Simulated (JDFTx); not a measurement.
# HfS$_{2}$: single-point calculation

System: HfS$_{2}$ (P-3m1, 3 atoms in the cell).
Method: Kohn-Sham DFT of a periodic cell, PBEsol, PseudoDojo-SR-PBEsol-0.4.1-standard, no spin polarisation (JDFTx 1.7.0 (patched build)).

The structure derives from a Materials Project entry.

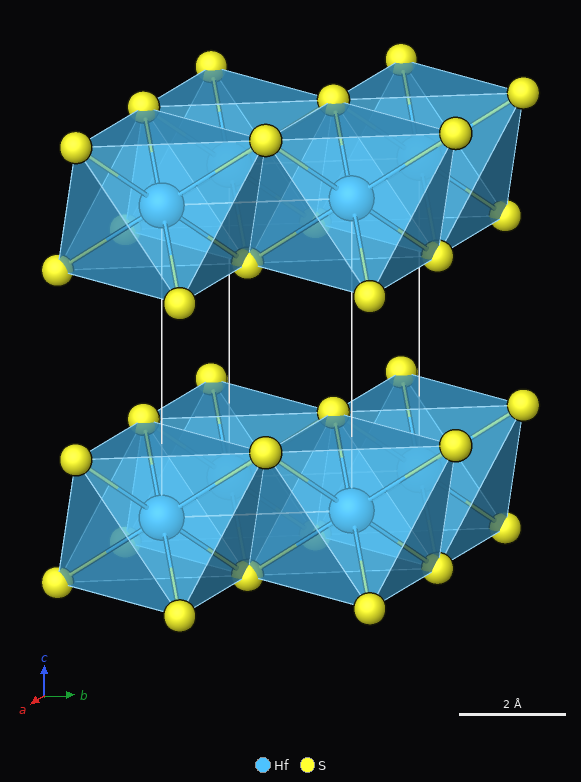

The structure (polyhedral view of the cell of the calculation, seen slightly off an axis; polyhedra are completed across the faces of the cell). An atom can appear more than once, as a periodic image.

**Input file**
```
include HfS2.lattice
coords-type Lattice
include HfS2.ionpos

ion-species pseudo/Hf.upf
ion-species pseudo/S.upf
elec-cutoff 29 232
elec-ex-corr gga-PBEsol
kpoint-folding 8 8 5
elec-smearing Fermi 0.0018374661
elec-n-bands 18
electronic-SCF nIterations 100 energyDiffThreshold 1e-09
electronic-minimize nIterations 30 energyDiffThreshold 1e-7
converge-empty-states yes
forces-output-coords Cartesian

dump-name run.$VAR
dump End Ecomponents EigStats BandEigs Kpoints Forces Stress ElecDensity Dtot KEdensity
```

**File HfS2.lattice**
```
lattice \
    6.8779684858    -3.4389842429     0.0000000000 \
    0.0000000000     5.9564954351     0.0000000000 \
    0.0000000000     0.0000000000    11.4433545989
```

**File HfS2.ionpos**
```
ion Hf     0.0000000000     0.0000000000     0.0000000000 1
ion S      0.3333333333     0.6666666667     0.2360479500 1
ion S      0.6666666667     0.3333333333     0.7639520500 1
```

Launch command:
```bash
jdftx -c 1 -i HfS2.in -o HfS2.out
```

**Log**
```
*************** JDFTx 1.7.0 (patched build) ***************

Input parsed successfully to the following command list (including defaults):
[... the input with its defaults ...]

---------- Setting up symmetries ----------

Found 24 point-group symmetries of the bravais lattice
Found 12 space-group symmetries with basis
Applied RMS atom displacement 3.24231e-10 bohrs to make symmetries exact.

---------- Initializing the Grid ----------
R =
[      6.87797     -3.43898            0  ]
[            0       5.9565            0  ]
[            0            0      11.4434  ]
unit cell volume = 468.818
G =
[   0.913523   0.527423         -0  ]
[          0    1.05485          0  ]
[          0         -0   0.549068  ]
Minimum fftbox size, Smin = [  48  48  80  ]
Chosen fftbox size, S = [  48  48  80  ]

---------- Initializing tighter grid for wavefunction operations ----------
R =
[      6.87797     -3.43898            0  ]
[            0       5.9565            0  ]
[            0            0      11.4434  ]
unit cell volume = 468.818
G =
[   0.913523   0.527423         -0  ]
[          0    1.05485          0  ]
[          0         -0   0.549068  ]
Minimum fftbox size, Smin = [  36  36  56  ]
Chosen fftbox size, S = [  36  36  56  ]

---------- Exchange Correlation functional ----------
Initalized PBEsol GGA exchange.
Initalized PBEsol GGA correlation.

---------- Setting up pseudopotentials ----------
Width of ionic core gaussian charges (only for fluid interactions / plotting) set to 0

Reading pseudopotential file 'pseudo/Hf.upf':
  'Hf' pseudopotential, 'PBESOL' functional
  Generated using ONCVPSP code by D. R. Hamann
  12 valence electrons, 4 orbitals, 8 projectors, 1001 radial grid points, with lMax = 3
    5S    l: 0   occupation:  2.0   eigenvalue: -2.463722
    5P    l: 1   occupation:  6.0   eigenvalue: -1.307898
    5D    l: 2   occupation:  2.0   eigenvalue: -0.099752
    6S    l: 0   occupation:  2.0   eigenvalue: -0.188562
  Core radius for overlap checks: 2.38 bohrs.

Reading pseudopotential file 'pseudo/S.upf':
  'S' pseudopotential, 'PBESOL' functional
  Generated using ONCVPSP code by D. R. Hamann
  6 valence electrons, 2 orbitals, 6 projectors, 1001 radial grid points, with lMax = 2
    3S    l: 0   occupation:  2.0   eigenvalue: -0.631879
    3P    l: 1   occupation:  4.0   eigenvalue: -0.256451
  Core radius for overlap checks: 1.58 bohrs.

Initialized 2 species with 3 total atoms.

Folded 1 k-points by 8x8x5 to 320 k-points.

---------- Setting up k-points, bands, fillings ----------
Reduced to 40 k-points under symmetry.
Computing the number of bands and number of electrons
Calculating initial fillings.
nElectrons:  24.000000   nBands: 18   nStates: 40

----- Setting up reduced wavefunction bases (one per k-point) -----
average nbasis = 3497.572 , ideal nbasis = 3496.998

---------- Setting up ewald sum ----------
Optimum gaussian width for ewald sums = 2.580623 bohr.
Real space sum over 1521 unit cells with max indices [  6  6  4  ]
Reciprocal space sum over 2873 terms with max indices [  6  6  8  ]

---------- Allocating electronic variables ----------
Initializing wave functions:  linear combination of atomic orbitals
Hf pseudo-atom occupations:   s ( 2 2 )  p ( 6 )  d ( 2 )
S pseudo-atom occupations:   s ( 2 )  p ( 4 )
	FillingsUpdate:  mu: +0.242804636  nElectrons: 24.000000
LCAOMinimize: Iter:   0  F: -70.5906568258174900  |grad|_K:  6.609e-03  alpha:  1.000e+00
	FillingsUpdate:  mu: +0.249680684  nElectrons: 24.000000
LCAOMinimize: Iter:   1  F: -70.6388435620667678  |grad|_K:  5.314e-03  alpha:  8.182e-02  linmin: -4.042e-01  cgtest:  9.394e-01
LCAOMinimize: Encountered beta<0, resetting CG.
[... 15 lines of inner loops ...]
LCAOMinimize: Iter:   6  F: -70.7064651398997057  |grad|_K:  3.605e-06  alpha:  6.188e-01  linmin: -3.201e-05  cgtest: -1.833e-03
	FillingsUpdate:  mu: +0.273849185  nElectrons: 24.000000
LCAOMinimize: Iter:   7  F: -70.7064651717284391  |grad|_K:  2.518e-07  alpha:  3.392e-01  linmin: -9.812e-05  cgtest:  4.781e-04
LCAOMinimize: Converged (|Delta F|<1.000000e-06 for 2 iters).

-------- Electronic minimization -----------
Will mix electronic density at each iteration.
	FillingsUpdate:  mu: +0.273849185  nElectrons: 24.000000
	FillingsUpdate:  mu: +0.259476557  nElectrons: 24.000000
SCF: Cycle:  0   F: -70.736338084677385   dF: -2.987e-02   |Residual|: 1.270e-01   |deigs|: 2.086e-02
	FillingsUpdate:  mu: +0.258900768  nElectrons: 24.000000
SCF: Cycle:  1   F: -70.810128191717965   dF: -7.379e-02   |Residual|: 5.378e-02   |deigs|: 1.361e-02
	FillingsUpdate:  mu: +0.261605643  nElectrons: 24.000000
SCF: Cycle:  2   F: -70.819458797309593   dF: -9.331e-03   |Residual|: 1.822e-02   |deigs|: 4.094e-03
	FillingsUpdate:  mu: +0.263166207  nElectrons: 24.000000
SCF: Cycle:  3   F: -70.820250709504705   dF: -7.919e-04   |Residual|: 9.928e-03   |deigs|: 1.671e-03
	FillingsUpdate:  mu: +0.264545618  nElectrons: 24.000000
SCF: Cycle:  4   F: -70.820335917631866   dF: -8.521e-05   |Residual|: 2.172e-03   |deigs|: 1.553e-03
	FillingsUpdate:  mu: +0.264747950  nElectrons: 24.000000
SCF: Cycle:  5   F: -70.820349200384342   dF: -1.328e-05   |Residual|: 1.193e-03   |deigs|: 2.636e-04
	FillingsUpdate:  mu: +0.264875174  nElectrons: 24.000000
SCF: Cycle:  6   F: -70.820351079799991   dF: -1.879e-06   |Residual|: 3.079e-04   |deigs|: 1.927e-04
	FillingsUpdate:  mu: +0.264901472  nElectrons: 24.000000
SCF: Cycle:  7   F: -70.820351483654733   dF: -4.039e-07   |Residual|: 1.271e-04   |deigs|: 1.313e-04
	FillingsUpdate:  mu: +0.264894942  nElectrons: 24.000000
SCF: Cycle:  8   F: -70.820351649751004   dF: -1.661e-07   |Residual|: 3.724e-05   |deigs|: 1.026e-04
	FillingsUpdate:  mu: +0.264900590  nElectrons: 24.000000
SCF: Cycle:  9   F: -70.820351704323187   dF: -5.457e-08   |Residual|: 3.121e-05   |deigs|: 4.225e-05
	FillingsUpdate:  mu: +0.264896437  nElectrons: 24.000000
SCF: Cycle: 10   F: -70.820351729765889   dF: -2.544e-08   |Residual|: 8.339e-06   |deigs|: 7.344e-05
	FillingsUpdate:  mu: +0.264896663  nElectrons: 24.000000
SCF: Cycle: 11   F: -70.820351738242039   dF: -8.476e-09   |Residual|: 1.247e-05   |deigs|: 4.763e-05
	FillingsUpdate:  mu: +0.264896221  nElectrons: 24.000000
SCF: Cycle: 12   F: -70.820351742770399   dF: -4.528e-09   |Residual|: 2.587e-06   |deigs|: 3.620e-05
	FillingsUpdate:  mu: +0.264896028  nElectrons: 24.000000
SCF: Cycle: 13   F: -70.820351744181878   dF: -1.411e-09   |Residual|: 3.027e-06   |deigs|: 2.783e-05
	FillingsUpdate:  mu: +0.264895833  nElectrons: 24.000000
SCF: Cycle: 14   F: -70.820351744915300   dF: -7.334e-10   |Residual|: 3.361e-06   |deigs|: 6.029e-05
	FillingsUpdate:  mu: +0.264895764  nElectrons: 24.000000
SCF: Cycle: 15   F: -70.820351745169390   dF: -2.541e-10   |Residual|: 1.381e-06   |deigs|: 3.122e-05
SCF: Converged (|Delta E|<1.000000e-09 for 2 iters).

Setting wave functions to eigenvectors of Hamiltonian
Converging empty states (this may take a while): |deigs|: 5.207e-04

# Stress tensor in Cartesian coordinates [Eh/a0^3]:
[  7.38802e-05            0            0  ]
[            0  7.38802e-05            0  ]
[            0            0  1.84364e-05  ]

# Ionic positions in lattice coordinates:
ion Hf   0.000000000000000   0.000000000000000   0.000000000000000 1
ion S   0.333333333333333   0.666666666666667   0.236047950000000 1
ion S   0.666666666666667   0.333333333333333   0.763952050000000 1

# Forces in Cartesian coordinates:
force Hf   0.000000000000000   0.000000000000000  -0.000000000000000 1
force S  -0.000000000000000   0.000000000000000  -0.000829138028344 1
force S  -0.000000000000000  -0.000000000000000   0.000829138028344 1

# Energy components:
   Eewald =      -46.5583702364966285
       EH =       18.5133182325167631
     Eloc =      -57.8777245127523798
      Enl =        5.7078989930385688
      Exc =      -20.4502520109064534
 Exc_core =        7.7704615709102054
       KE =       22.0743162494305167
-------------------------------------
     Etot =      -70.8203517142594023
       TS =        0.0000000309099942
-------------------------------------
        F =      -70.8203517451693898

IonicMinimize: Iter:   0  F: -70.820351745169390  |grad|_K:  3.909e-04
IonicMinimize: None of the convergence criteria satisfied after 0 iterations.

#--- Lowdin population analysis ---
# oxidation-state Hf +0.721
# oxidation-state S -0.291 -0.291

Dumping 'run.eigStats' ...
	eMin: -2.032825 at state 2 ( [ +0.000000 +0.000000 +0.400000 ] spin 0 )
	HOMO: +0.243954 at state 3 ( [ +0.000000 +0.125000 +0.000000 ] spin 0 )
	mu  : +0.264895
	LUMO: +0.285875 at state 20 ( [ +0.000000 +0.500000 +0.400000 ] spin 0 )
	eMax: +0.533893 at state 23 ( [ +0.125000 +0.125000 +0.400000 ] spin 0 )
	HOMO-LUMO gap: +0.041922
	Optical gap  : +0.068317 at state 9 ( [ +0.000000 +0.250000 +0.200000 ] spin 0 )
Done!
```

**Key numbers**

| quantity | value |
| --- | --- |
| outcome | converged |
| space group (tolerance 0.01 Å) | P-3m1 (164) |
| electrons treated | 24 |
| free energy | −1927.1199 eV |
| gap on the k-point mesh | 1.14 eV |
| pressure | −1.63 GPa |
| largest force (length of the vector) | 0.043 eV/Å |
| hardware | 1 thread of Arm Neoverse V1, 24 GiB of memory available, shared host |
| wall time | 2.8 min |
| peak memory | 0.24 GiB |

**Notes**

Spin–orbit coupling is left out, which matters for Hf.
